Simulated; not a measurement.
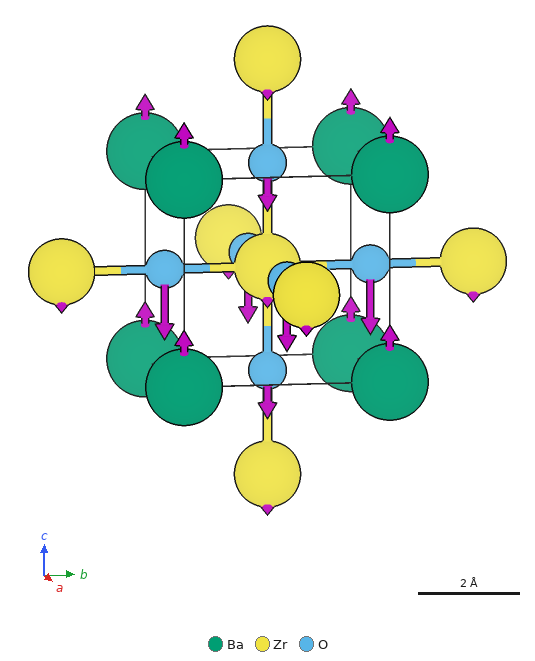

The lowest optical mode of solid BaZrO3, space group Pm-3m (No. 221), at the zone centre. The purple arrows are the displacements of the atoms (eigenvector over the root of the mass), of arbitrary overall length and sign. The picture is a ball-and-stick view of the cell of the calculation, seen slightly off an axis. Only the shorter bonds are drawn.

Theory: DFT PBEsol, scalar-relativistic, plane waves, PAW. Set-up: plane-wave cutoff 420 eV; k-point mesh 6 × 6 × 6; occupations fixed; no spin polarisation.

Frequencies are those without the non-analytic (LO–TO) term.

Question: Is this crystal at a minimum with respect to the drawn distortion?

Answer: Yes: this softest mode has a real frequency, and so have all others here. That speaks for this wave vector alone: the rest of the zone wasn't checked in this run. This is the T₁u mode (triply degenerate; one member of the set is drawn) at 88 cm⁻¹, the lowest optical level, infrared-active by symmetry. All motion is along c; the kinetic energy is shared as O 49 %, Ba 42 %, Zr 9 %. Its infrared intensity is 40 (D/Å)²/amu for the set.

The PBEsol phonon run behind this took 31 s (wall time) on 2 threads of AMD EPYC 9R45 (Zen 5), with a peak memory of 1 GiB. Launch command: `dft run input.yaml --threads 2 --pin off --max-ram 7168MiB --backend cpu --events-out ev --progress --plain --runs-dir out`. The host was shared with other jobs. The program was a development build.
